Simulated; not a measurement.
**PtS$_{2}$N$_{2}$ (slab): density, localisation and related maps**

Input

```
crystal:
  lattice:
    - [3.5415278079, 0.0, 0.0]
    - [-1.7707639039, 3.0670530498, 0.0]
    - [0.0, 0.0, 20.9835307746]
  atoms:
    - { symbol: S, position: [0.6666666667, 0.3333333333, 0.1906256884] }
    - { symbol: Pt, position: [0.0, 0.0, 0.2498037839] }
    - { symbol: S, position: [0.3333333333, 0.6666666667, 0.3089818794] }
    - { symbol: "N", position: [0.8333333333, 1.0, 0.4471855035] }
    - { symbol: "N", position: [0.8333333333, 1.0, 0.4996075678] }
basis:
  ecutwfc: 420
kpoints:
  mp_grid: { grid: [9, 9, 1] }
hamiltonian:
  xc: pbe
  pseudopotentials: { kind: paw, paw: { folder: soft_1 } }
  dispersion: d3bj
scf:
  occupations: { method: gaussian, width: 0.05 }
output:
  forces: true
  eigenvalues: true
  write_density: true
  write_potential: true
  elf: true
  volumetric_format: npy
efield:
  axis: 3
  dipole_correction: true
  ramp_width: 0.04
```

Run with:

```sh
dft run input.yaml --threads 1 --pin off --max-ram 3072MiB --backend cpu --events-out ev --progress --plain --runs-dir out
```

A point of a scan over the structure, not its minimum; not relaxed (largest force 0.3 eV/Å); PAW files of the earlier set (soft_1).

Theory: DFT PBE+D3(BJ), scalar-relativistic, plane waves, PAW.

In a PAW calculation such maps are meaningful between the atoms, not at the nuclei.

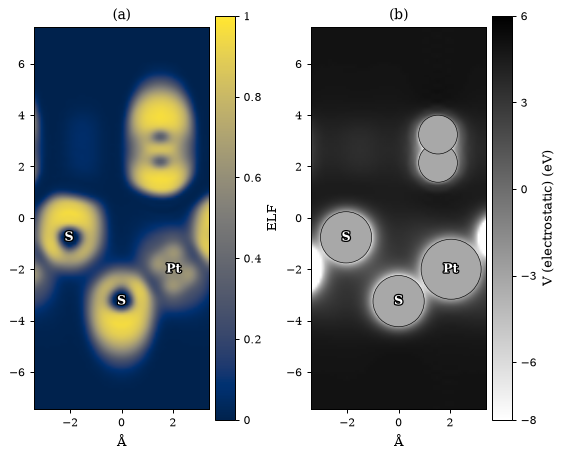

Figure 1. (a) electron localisation function; (b) electrostatic potential (local pseudopotential plus Hartree) felt by an electron on the (110) plane of the calculation cell, a cut from vacuum to vacuum. Grey discs cover the atomic cores in the potential map.

What does the map show?

Answer.
- The section cuts through S and Pt sites.
- Atoms just off the plane (N, 0.3 Å away) can leave unmarked features too.
- Pt–S (2.39 Å): the ELF peaks at about 0.90 in the valence shell of S, 0.8 Å from its nucleus, and is about 0.45 at the midpoint.
- The ELF also peaks beside N, away from the bonds: lone-pair regions.
- The features right at Pt lie inside the PAW spheres, where the map follows smoothed inner orbitals and isn't to be read closely.
- Outside the cores the potential energy rises away from the atoms and is highest in the vacuum; its zero is arbitrary.

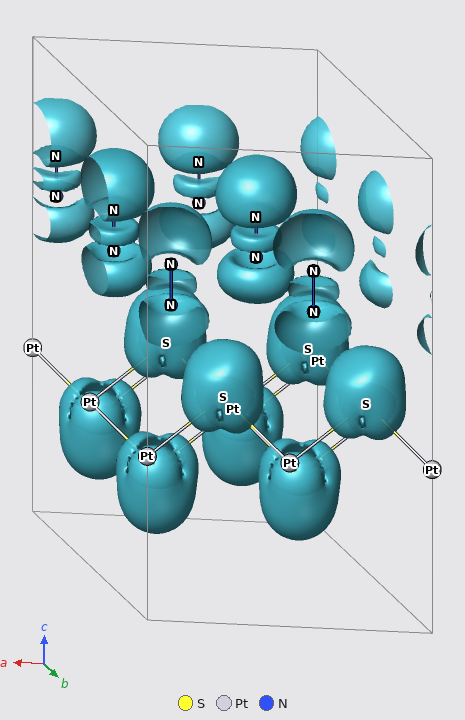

Figure 2. Isosurface of the electron localisation function at 0.75 (cyan), seen at an oblique angle. Core shells and regions of very low density are left out. Sticks mark near contacts.

What do the ELF domains correspond to?

Answer. The ELF exceeds this value in one region between bonded N–N atoms (shared pairs), two lobes on N, pointing away from the bonds (lone pairs) and two regions wrapped around S (the valence shell of each), counted in one cell of 5 atoms. Counts are for one cell; the picture repeats the cell along the surface. Profiles from the grid: N–N (1.10 Å): the ELF peaks at about 0.85 between the atoms (inside overlapping PAW spheres, so only a guide): a multiple bond.

Does the calculation give a band gap?

Answer. It is gapped, with a Kohn–Sham gap of 1.8 eV at the computed k-points (the band edges may lie off the mesh, which would make the gap smaller).

Run time: the PBE+D3(BJ) single point behind this (5 atoms in its input) needed 30 s (wall time) on one thread of Arm Neoverse V2, with a peak memory of 0.47 GiB. The host was shared, so the time is rough. The program was a development build.
